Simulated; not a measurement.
Here is a crystal structure:

```xyz
4
Lattice="3.1153 0.0000 0.0000 0.0000 3.1153 0.0000 0.0000 0.0000 4.3843" Properties=species:S:1:pos:R:3 pbc="T T T"
Al    1.5576    1.5576    2.1922
Ga    0.0000    0.0000    0.0000
N     3.0117    1.5576    3.1746
N     1.4541    0.0000    1.0697
```

Q: Say what kind of structure these coordinates give.

A: The stoichiometry is AlGaN2. The structure has Pm (No. 6) symmetry and a primitive monoclinic lattice. The cell comprises 1 formula unit: 1 Al, 1 Ga, 2 N. The polyhedra are AlN4 tetrahedra and GaN4 tetrahedra; they share corners. Each Al atom is coordinated by four N in a distorted tetrahedral arrangement at 1.75 to 1.93 Å. Each Ga has four N in a distorted tetrahedral arrangement at 1.81 to 1.98 Å. N is linked to two Al and two Ga in a distorted tetrahedral arrangement (1.75 to 1.93 Å to Al, 1.81 to 1.98 Å to Ga). The bonds build a three-dimensional framework.

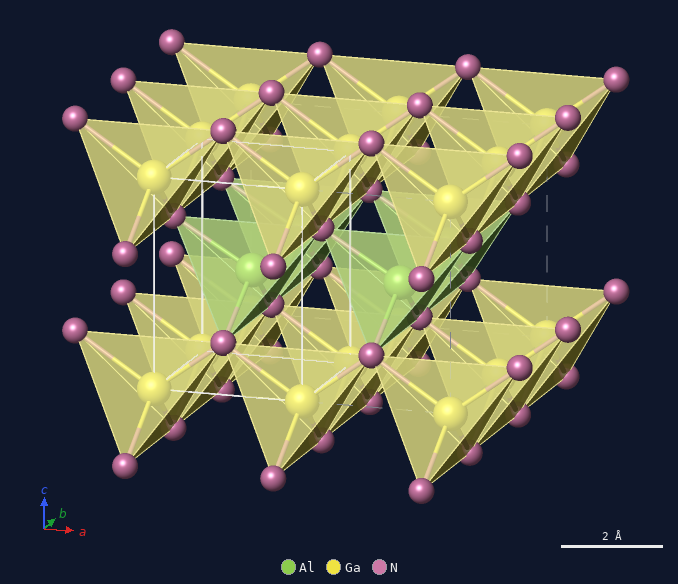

The crystal in a polyhedral representation, seen slightly off an axis. One conventional unit cell is drawn solid; the view covers 2×2×1 cells. Some atoms of the next cells are drawn as well. Colours: aluminium green, gallium yellow, nitrogen pink.

It derives from a structure listed in the Materials Project. The cell was then strained or its atoms displaced on purpose. It was run through an electronic-structure code as a DFT input.

At this level of theory the cell isn't at rest (force components up to 2.2 eV/Å), so its distances can differ from those at equilibrium, the more so the softer the solid.

Run time: the LDA single point behind this (4 atoms in its input) took 8.6 s (wall time) on one thread of Intel Xeon Platinum 8488C (Sapphire Rapids), with a peak memory of 0.43 GiB. Command: `dft run input.yaml --threads 1 --pin off --max-ram 2560MiB --backend cpu --events-out ev --progress --plain --runs-dir out`. The host was shared, so the time is rough. The program was a development build.
